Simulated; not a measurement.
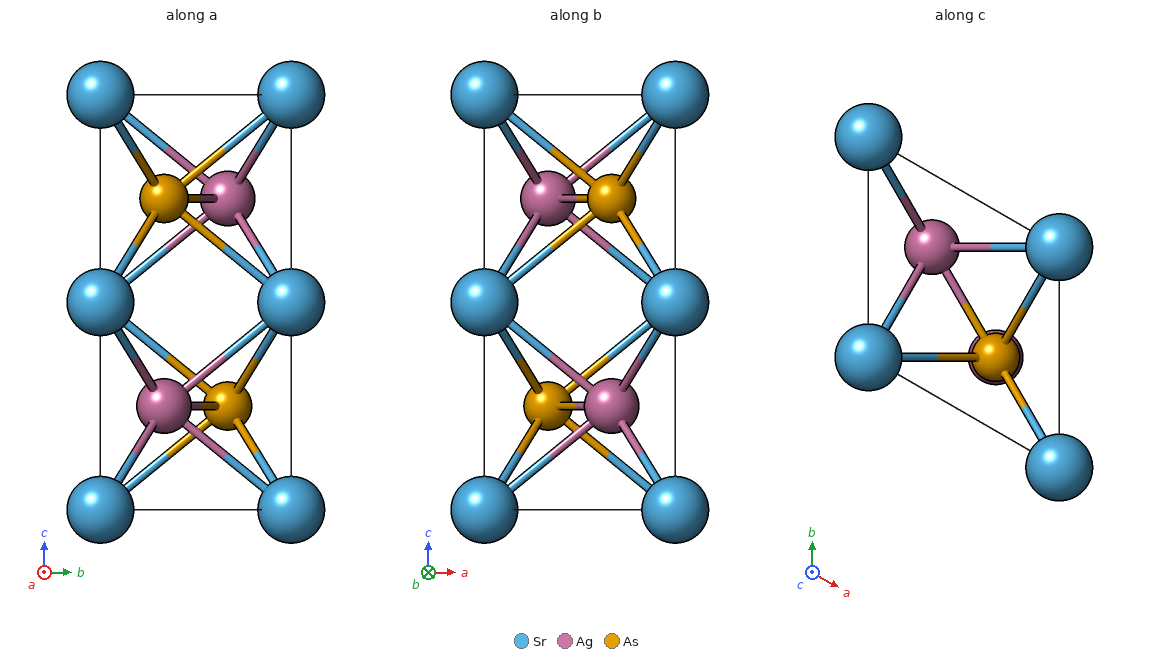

An orthographic ball-and-stick view of the structure, along the a axis, along the b axis and along the c axis. Atoms at the boundary of the conventional unit cell (the box) are drawn once for each face, edge or corner they touch.

Unit-cell dimensions: a = 4.700 Å, b = 4.700 Å, c = 8.853 Å, α = 90.00°, β = 90.00°, γ = 120.00°.

The composition is SrAgAs.

### What is the Hermann-Mauguin symbol of the space group?

P6_3/mmc (No. 194), with Sr on 2a, Ag on 2d and As on 2c.

### Which known structure type is this?

ZrBeSi type.

### What kind of network do the bonds form?

With all bonds counted the structure is a three-dimensional framework. Leaving out the bonds to Sr, what remains is AgAs layers parallel to (001).

The structure comes from a structure as deposited in the Crystallography Open Database. The cell was then strained or its atoms displaced on purpose. It was the input of a calculation with the program.

At this level of theory the cell isn't at rest (stretched, at -4 GPa), so its distances can differ from those at equilibrium, the more so the softer the solid.

Run time: the PBE single point behind this (6 atoms in its input) took 12 s on one thread (processor not recorded). The program was a development build.
